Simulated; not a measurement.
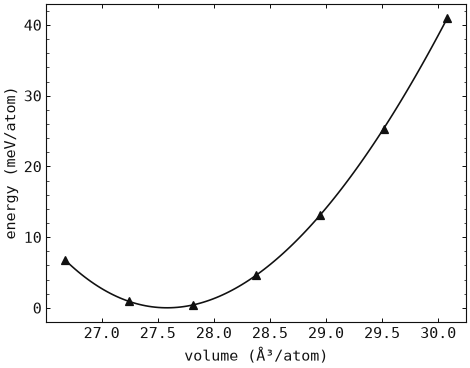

Energy against volume for Bi₂Se₃, space group R-3m (No. 166).

A third-order Birch–Murnaghan fit gives V0 = 27.58 Å³/atom, B0 = 68 GPa and B′ = 4.5. The energy is 6.75 meV/atom at volume 26.68 Å³/atom and 40.96 meV/atom at 30.08 Å³/atom; the lowest computed point is at volume 27.81 Å³/atom (0.39 meV/atom), and no other minimum shows.

Calculation: plane-wave DFT, no spin polarisation; energies at scaled volumes of the given cell, shape and fractions fixed, counted from the fit's minimum, third-order Birch-Murnaghan fit. Level: LDA.

- k mesh: 8×8×8
- occupations: Fermi–Dirac
- smearing width: 0.05 eV
- potentials: built-in PAW
- wave cutoff: 420 eV
- density cutoff: 1680 eV

Cell as given: a = 9.840 Å, b = 9.840 Å, c = 9.840 Å, α = 24.30°, β = 24.30°, γ = 24.30°; 5 atoms.

Keep in mind: spin-orbit coupling left out, heavy elements; shape and atomic fractions are frozen while scaling, which makes layered, chain and framework solids too stiff.

Time and hardware: the LDA equation of state behind this (5 atoms in its input) took 97 s on 2 threads of Arm Neoverse V1. The host was shared with other jobs. The program was a development build.
